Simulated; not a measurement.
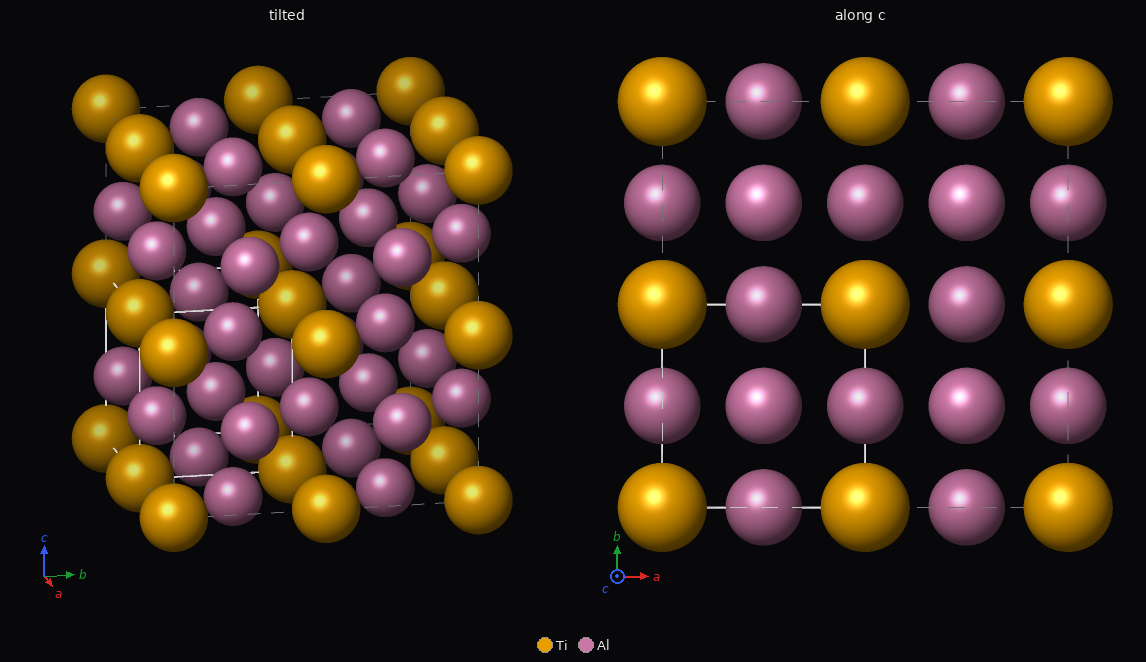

A spheres-only rendering, viewed slightly off an axis and along the c axis. The picture spans 2×2×2 cells, one simulation cell being drawn with solid lines.

Input deck:
```yaml
crystal:
  lattice:
    - [3.7790505287, 0.0, 0.0]
    - [0.0, 3.7790505287, 0.0]
    - [0.0, 0.0, 4.1350609412]
  atoms:
    - { symbol: Ti, position: [0.0, 0.0, 0.0052261211] }
    - { symbol: Al, position: [0.5, 0.5, -0.0131043955] }
    - { symbol: Al, position: [0.5, 0.0, 0.5039391372] }
    - { symbol: Al, position: [0.0, 0.5, 0.5039391372] }
basis:
  ecutwfc: 420
kpoints:
  mp_grid: { grid: [10, 10, 10] }
hamiltonian:
  xc: pbesol
scf:
  occupations: { method: gaussian, width: 0.1 }
output:
  forces: true
  stress: true
  eigenvalues: true
```
Run as:
```sh
dft run input.yaml --threads 1 --pin off --max-ram 1331MiB --backend cpu --events-out ev --progress --plain --runs-dir out
```

Level of theory and settings: DFT PBEsol, scalar-relativistic, plane waves, PAW, a 420 eV plane-wave basis, k-points on a 10×10×10 grid, Gaussian smearing of 0.1 eV, no spin polarisation.

Does it come out as a metal, or with a gap?

Answer. No gap: in this calculation bands cross the Fermi level.

Which way would the volume go on relaxing?

Answer. The computed pressure is 5.9 GPa (compressed: it would expand). The stress isn't hydrostatic: its largest component is 9.9 GPa in size.

Origin of the cell: a structure listed in the Materials Project. The cell was then strained or its atoms displaced on purpose. It was run through an electronic-structure code as a DFT input.

At this level of theory the cell isn't at rest (compressed, at 6 GPa), so its distances can differ from those at equilibrium, the more so the softer the solid.

Run time: the PBEsol single point behind this (4 atoms in its input) took 25 s on one thread (processor not recorded). The program was a development build.
